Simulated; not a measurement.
## Single-point calculation, with input and output: Ga2O3 (part 2 of 2)

Continued. System: Ga2O3 (C2/m, 40 atoms in the cell). Method: DFT LDA, scalar-relativistic, plane waves, PAW, no spin polarisation; cutoff 420 eV, 2×2×2 k-mesh, Gaussian smearing of 0.01 eV. The structure derives from a Materials Project entry. It belongs to a series of runs on one base structure; here: the perfect crystal in a cell of 40 atoms.

Output, continued:
```
  k-point 1: bands = ["-10.5307", "-10.2925", "-9.8942", "-9.8817", "-9.6926", "-9.5116", "-9.4663", "-9.4256", "-9.3927", "-9.3702", "-9.3559", "-9.2144", "-9.1496", "-9.1344", "-9.1281", "-9.0758", "-9.0114", "-8.9595", "-8.9399", "-8.8611", "-8.8428", "-8.8249", "-8.8059", "-8.7847", "-4.9026", "-4.8558", "-4.8426", "-4.8262", "-4.8215", "-4.7928", "-4.7821", "-4.7795", "-4.7546", "-4.7508", "-4.7500", "-4.7177", "-4.7141", "-4.7128", "-4.7127", "-4.6997",
      "-4.6934", "-4.6885", "-4.6882", "-4.6730", "-4.6709", "-4.6457", "-4.6432", "-4.6368", "-4.6356", "-4.6204", "-4.6183", "-4.6109", "-4.5992", "-4.5940", "-4.5915", "-4.5845", "-4.5561", "-4.5548", "-4.5532", "-4.5529", "-4.5420", "-4.5367", "-4.5096", "-4.5035", "-4.4956", "-4.4830", "-4.4636", "-4.4516", "-4.4410", "-4.4135", "-4.4072", "-4.4061", "-4.3836", "-4.3815", "-4.3534", "-4.3489", "-4.3461", "-4.3405", "-4.3380", "-4.3276",
      "-4.3270", "-4.3219", "-4.3162", "-4.2988", "-4.2956", "-4.2893", "-4.2822", "-4.2742", "-4.2357", "-4.2131", "-4.2093", "-4.1438", "-4.0726", "-4.0296", "-3.9927", "-3.9715", "-3.8790", "-3.8132", "-3.6519", "-3.6298", "-3.5190", "-3.4693", "-3.4535", "-3.4237", "1.1741", "1.3542", "1.5641", "1.6776", "1.7645", "1.8353", "1.9182", "1.9997", "2.1806", "2.2399", "2.4192", "2.9768", "3.0648", "3.0765", "3.0898", "3.6592",
      "3.6679", "3.8785", "3.9104", "4.0680", "4.1192", "4.2055", "4.2188", "4.3646", "4.4630", "4.5146", "4.6222", "4.6369", "4.6878", "4.8423", "4.9896", "5.0316", "5.1800", "5.2824", "5.3207", "5.4617", "5.8787", "5.8944", "5.9039", "5.9602", "5.9917", "6.0125", "6.0608", "6.1469", "6.1998", "6.2552", "6.3116", "6.4432", "6.5683", "6.6060", "6.7514", "6.7780", "6.8129", "7.0345", "7.1138", "7.1216",
      "7.1297", "7.1750", "7.1945", "7.2626", "7.3067", "7.3650", "7.3768", "7.4025", "7.5102", "7.6607", "7.6753", "7.6920", "7.7938", "7.8286", "7.9514", "8.0431", "12.1017", "13.2170", "13.6654", "13.9627", "14.2042", "14.3349", "14.4158", "14.7317", "14.8404", "14.9794", "15.0493", "15.3520", "15.5697", "15.7240", "15.8196", "15.9893", "16.1116", "16.5720", "16.6810", "16.8518", "16.8981", "16.9953", "17.0437", "17.2039",
      "17.5533", "17.6404", "18.1124", "18.2071", "18.2248", "18.2796", "18.3788", "18.4356", "19.0623", "19.0692", "19.1448", "19.1726", "19.3893", "19.5524", "19.5536", "19.5823"]
  k-point 2: bands = ["-10.5063", "-10.1787", "-10.0182", "-9.9236", "-9.7649", "-9.5405", "-9.5068", "-9.3978", "-9.3724", "-9.3474", "-9.2618", "-9.2541", "-9.2001", "-9.1177", "-9.0969", "-9.0628", "-8.9865", "-8.9315", "-8.9110", "-8.9106", "-8.8650", "-8.8284", "-8.7954", "-8.7667", "-4.8703", "-4.8659", "-4.8564", "-4.8438", "-4.8381", "-4.8054", "-4.7946", "-4.7853", "-4.7502", "-4.7468", "-4.7418", "-4.7387", "-4.7333", "-4.7254", "-4.7214", "-4.7097",
      "-4.6943", "-4.6920", "-4.6876", "-4.6856", "-4.6813", "-4.6471", "-4.6318", "-4.6276", "-4.6205", "-4.6183", "-4.6122", "-4.6021", "-4.5953", "-4.5946", "-4.5879", "-4.5869", "-4.5613", "-4.5580", "-4.5410", "-4.5285", "-4.5249", "-4.5111", "-4.5065", "-4.5027", "-4.5012", "-4.4968", "-4.4963", "-4.4841", "-4.4642", "-4.4092", "-4.4092", "-4.4034", "-4.3815", "-4.3725", "-4.3633", "-4.3620", "-4.3545", "-4.3510", "-4.3319", "-4.3297",
      "-4.3226", "-4.3198", "-4.3177", "-4.3024", "-4.2900", "-4.2835", "-4.2784", "-4.2552", "-4.2448", "-4.1825", "-4.1796", "-4.0569", "-4.0240", "-3.9154", "-3.9007", "-3.8712", "-3.8598", "-3.8419", "-3.6735", "-3.6643", "-3.6630", "-3.5922", "-3.5372", "-3.4061", "1.2861", "1.3590", "1.4302", "1.7186", "1.7657", "1.8149", "1.9174", "1.9297", "2.1430", "2.3507", "2.3944", "2.9517", "2.9685", "3.0903", "3.2976", "3.4170",
      "3.4412", "3.7347", "3.8226", "3.9192", "4.0329", "4.2782", "4.2934", "4.4575", "4.6405", "4.6409", "4.6445", "4.7757", "4.8514", "5.1019", "5.2056", "5.2108", "5.2959", "5.3393", "5.3811", "5.5311", "5.5762", "5.6444", "5.6565", "5.7600", "5.8298", "5.8790", "5.9111", "6.1947", "6.2314", "6.3202", "6.5028", "6.5986", "6.6651", "6.7644", "6.7903", "6.8404", "6.9137", "6.9345", "7.0326", "7.0425",
      "7.0679", "7.1269", "7.2037", "7.2690", "7.2772", "7.3799", "7.4051", "7.4130", "7.5702", "7.6024", "7.6072", "7.6085", "7.6484", "7.9625", "8.0096", "8.0542", "12.4179", "13.2752", "13.7748", "13.8181", "13.8372", "14.4637", "14.4843", "14.8528", "15.0482", "15.1224", "15.1825", "15.2142", "15.3927", "15.5764", "15.9513", "16.0472", "16.1966", "16.2715", "16.3402", "16.3877", "16.8674", "16.8706", "16.9953", "17.1887",
      "17.4085", "17.7409", "17.8954", "17.9049", "18.1606", "18.2397", "18.3344", "18.3711", "18.7190", "18.7938", "18.9612", "19.0979", "19.2216", "19.5923", "19.7464", "19.8251"]
  k-point 3: bands = ["-10.4622", "-10.3066", "-9.9627", "-9.9346", "-9.6375", "-9.5366", "-9.4864", "-9.4664", "-9.3817", "-9.3326", "-9.2647", "-9.2186", "-9.2094", "-9.1701", "-9.1697", "-9.0859", "-8.9999", "-8.9026", "-8.8865", "-8.8766", "-8.8755", "-8.8238", "-8.8158", "-8.7384", "-4.8750", "-4.8550", "-4.8453", "-4.8377", "-4.8349", "-4.8142", "-4.7910", "-4.7807", "-4.7737", "-4.7507", "-4.7497", "-4.7344", "-4.7302", "-4.7294", "-4.7217", "-4.7124",
      "-4.7027", "-4.6948", "-4.6876", "-4.6860", "-4.6860", "-4.6558", "-4.6385", "-4.6362", "-4.6270", "-4.6148", "-4.6038", "-4.5976", "-4.5946", "-4.5734", "-4.5731", "-4.5729", "-4.5592", "-4.5587", "-4.5547", "-4.5483", "-4.5418", "-4.5266", "-4.5216", "-4.4963", "-4.4961", "-4.4922", "-4.4890", "-4.4779", "-4.4255", "-4.4140", "-4.4020", "-4.3883", "-4.3878", "-4.3781", "-4.3764", "-4.3667", "-4.3500", "-4.3399", "-4.3348", "-4.3279",
      "-4.3210", "-4.3168", "-4.3083", "-4.3077", "-4.2929", "-4.2879", "-4.2742", "-4.2544", "-4.2064", "-4.2047", "-4.1083", "-4.0651", "-4.0070", "-4.0013", "-3.9821", "-3.9240", "-3.8441", "-3.7671", "-3.7471", "-3.6600", "-3.6173", "-3.5708", "-3.5144", "-3.4004", "1.1340", "1.3804", "1.4803", "1.6126", "1.9188", "1.9497", "2.1018", "2.1080", "2.1283", "2.1828", "2.4315", "2.5347", "2.9887", "3.0793", "3.2771", "3.3362",
      "3.4239", "3.5094", "3.9086", "4.0541", "4.1908", "4.2915", "4.4554", "4.4664", "4.5800", "4.6007", "4.7221", "4.7303", "4.9013", "4.9826", "5.0796", "5.1340", "5.2711", "5.3359", "5.3981", "5.4891", "5.6459", "5.7587", "5.8906", "5.8959", "5.9004", "6.0363", "6.0448", "6.0465", "6.1013", "6.2370", "6.3295", "6.5558", "6.5677", "6.5704", "6.7185", "6.8607", "6.9139", "6.9149", "7.0363", "7.0573",
      "7.1290", "7.1398", "7.2128", "7.3004", "7.3184", "7.4450", "7.4521", "7.5053", "7.5062", "7.5177", "7.5930", "7.6039", "7.6685", "8.0044", "8.0230", "8.0765", "12.3373", "13.3550", "13.8177", "13.9052", "14.1269", "14.1885", "14.3924", "14.7623", "14.7707", "14.7716", "15.2348", "15.3287", "15.6746", "15.8108", "15.8240", "15.9322", "15.9536", "16.2486", "16.6055", "16.6438", "16.9460", "17.0057", "17.0112", "17.2114",
      "17.5696", "17.7253", "17.7271", "17.7486", "18.0990", "18.1309", "18.1940", "18.3808", "18.8310", "18.8669", "18.9480", "19.1325", "19.3171", "19.4860", "19.6658", "19.7877"]
```

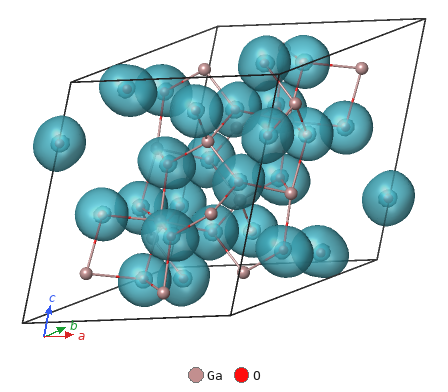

*Isosurface of the electron localisation function at 0.6 (cyan), seen at an oblique angle. Only the valence region is drawn (cores and ρ < 0.01 e/Å³ removed). Sticks mark near contacts. The outline is the calculation cell.*

Values along some short contacts: Ga–O (1.82 Å): the ELF is about 0.40 at the midpoint. Ga–O (1.92 Å): the ELF is about 0.35 at the midpoint. The fields are those of the smooth PAW valence density.

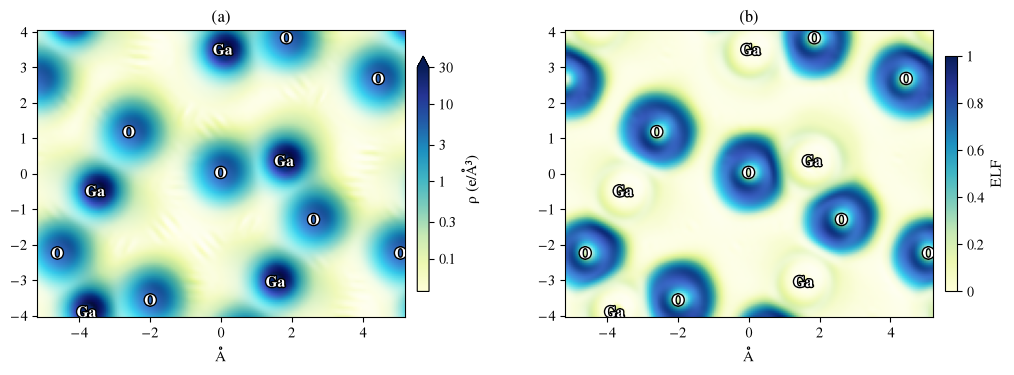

*(a) valence charge density (pseudo); (b) ELF on the (111) plane of the calculation cell.*

Atoms in the plane: Ga and O. Ga–O (1.82 Å): ρ is about 0.87 e/Å³ halfway; the ELF is about 0.40 at the midpoint. Ga–O (1.93 Å): the density is about 0.7 e/Å³ at the midpoint; the ELF is about 0.35 at the midpoint. Ga–O (2.05 Å): the density is about 0.53 e/Å³ at the midpoint; the ELF is about 0.30 at the midpoint. Away from the nuclei the density in this plane falls to 0.04 e/Å³ at its lowest.

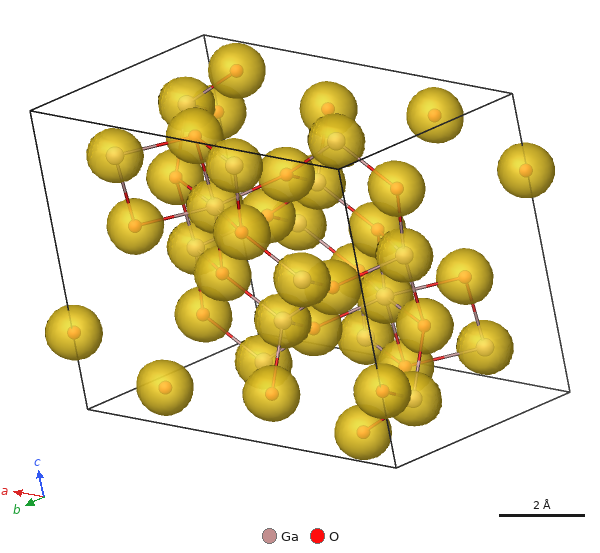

*Isosurface of the valence charge density (pseudo) at 1.5 e/Å³ (yellow), seen at an oblique angle. Sticks mark near contacts. The outline is the calculation cell.*

At this value the density breaks into separate islands; it holds about 65 % of the electrons treated as valence (semicore included). It is pinched off along the Ga–O (1.82 Å), Ga–O (1.92 Å), Ga–O (1.99 Å) and Ga–O (2.05 Å) contacts. On the grid the lowest density along these lines, outside the cores, is 0.87 e/Å³ (Ga–O, 1.82 Å), 0.68 e/Å³ (Ga–O, 1.92 Å), 0.59 e/Å³ (Ga–O, 1.99 Å) and 0.51 e/Å³ (Ga–O, 2.05 Å).

Results in brief:

```json
{"quantity": "outcome", "value": "converged"}
{"quantity": "space group (tolerance 0.01 Å)", "value": "C2/m (12)"}
{"quantity": "electrons treated", "value": "352"}
{"quantity": "free energy", "value": "−72655.6284 eV"}
{"quantity": "Fermi energy", "value": "9.814 eV"}
{"quantity": "gap on the k-point mesh", "value": "3.42 eV"}
{"quantity": "pressure", "value": "0.00 GPa"}
{"quantity": "largest force (length of the vector)", "value": "0.001 eV/Å"}
{"quantity": "hardware", "value": "4 threads of AMD EPYC (Zen 3), 189 GiB of memory available, shared host"}
{"quantity": "wall time", "value": "42 s (CPU time 98 s)"}
{"quantity": "peak memory", "value": "1.7 GiB"}
```
